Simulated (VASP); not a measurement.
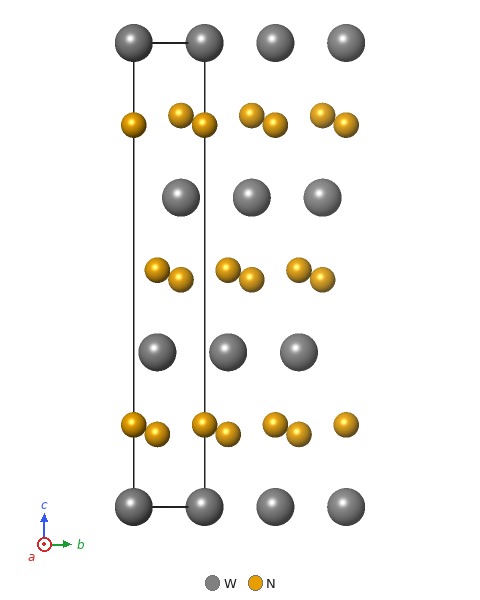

Projection along an edge of the hexagonal mesh, stacking direction c upwards. Every atom sits on one of the three columns of the mesh; call them A, B, C in the order in which they first turn up. The sequence starts with the first layer at or above the cell's origin.

WN₂. Coordinates: an entry of the Crystallography Open Database, as set up for an electronic-structure calculation.

Read off the stacking sequence over one period.

Answer. W(A) – N(B) – N(A) – W(B) – N(C) – N(B) – W(C) – N(A) – N(C) (nine layers in 16.40 Å).

Heights of the layers:

```tsv
layer	atoms (column)	height (Å)	to next (Å)
1	W(A)	0.00	2.56
2	N(B)	2.56	0.34
3	N(A)	2.90	2.56
4	W(B)	5.47	2.56
5	N(C)	8.03	0.34
6	N(B)	8.37	2.56
7	W(C)	10.93	2.56
8	N(A)	13.50	0.34
9	N(C)	13.84	2.56
```

Time and hardware: the PBE single point behind this (3 atoms in its input) took 4.2 min (wall time) on one MPI rank of Intel Xeon Platinum 8559C (Emerald Rapids). Launch command: `mpirun -np 1 vasp_std > vasp.out`. The host was shared with other jobs, which can slow a run.
